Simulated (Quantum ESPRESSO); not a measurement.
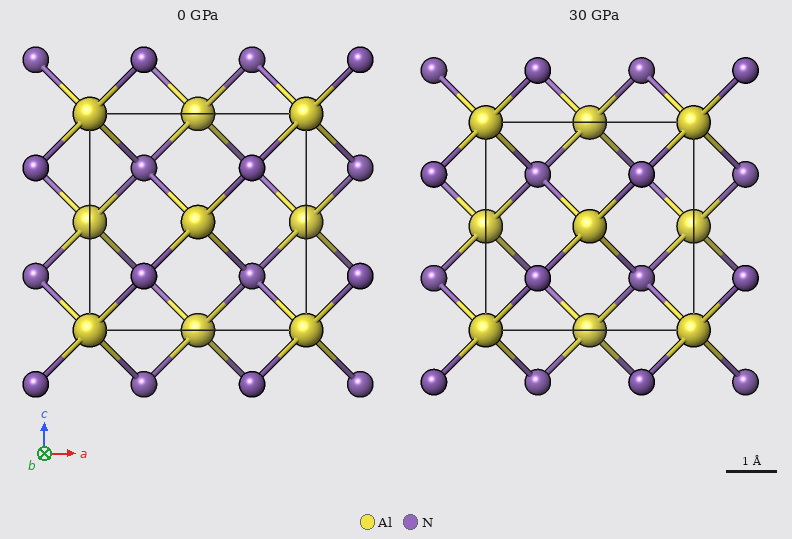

Solid AlN (set up in F-43m), relaxed (cell and atoms) at several target pressures. The picture shows the first and the last member. A ball-and-stick model of the conventional cell (4 times the calculation's cell), seen along the b axis. Lengths and directions refer to the drawn axes.

Computed with Quantum ESPRESSO 7.5: PBE, SSSP 1.3 efficiency PBE. Settings: plane-wave cutoff 938.8 eV; k-point mesh 10 × 10 × 10; occupations fermi-dirac; smearing width 0.05 eV; no spin polarisation.

```tsv
pressure (GPa)	volume (Å³/atom)	a (Å)
0	10.681	4.405
2	10.574	4.390
5	?	?
10	10.193	4.336
20	9.797	4.279
30	9.462	4.230
```

> Estimate the missing row from the others, and compare with the calculation.

Murnaghan's form V = V₀(1 + B′P/B₀)^(−1/B′), with V₀ = 10.681 Å³ from the row at zero pressure, fits the other rows with B₀ = 196 GPa and B′ = 3.72 (largest miss 0.001 Å³). At 5 GPa it gives 10.681 × (1 + 3.72 × 5/196)^(−1/3.72) = 10.424 Å³ per atom. The calculation gives 10.424 Å³/atom (a = 4.369 Å). The estimate is right to the digits shown. From the first member to the last: Al–N 1.907 → 1.832 Å.

The whole series:

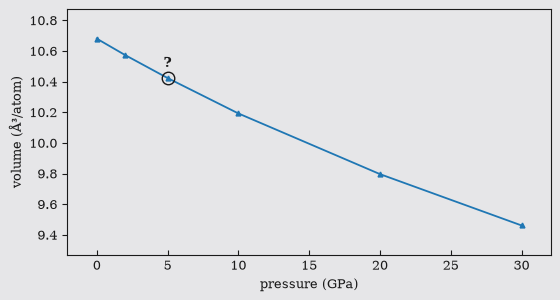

Whether another phase lies lower wasn't checked.

Cost: 6 timed runs behind this (PBE cell relaxation; inputs of 2 atoms) took 58 to 94 s of wall time each (median 75 s), on one thread of Arm Neoverse V1. Launch command: `OMP_NUM_THREADS=1 pw.x -in pw.in > pw.out`. The hosts were shared with other jobs.
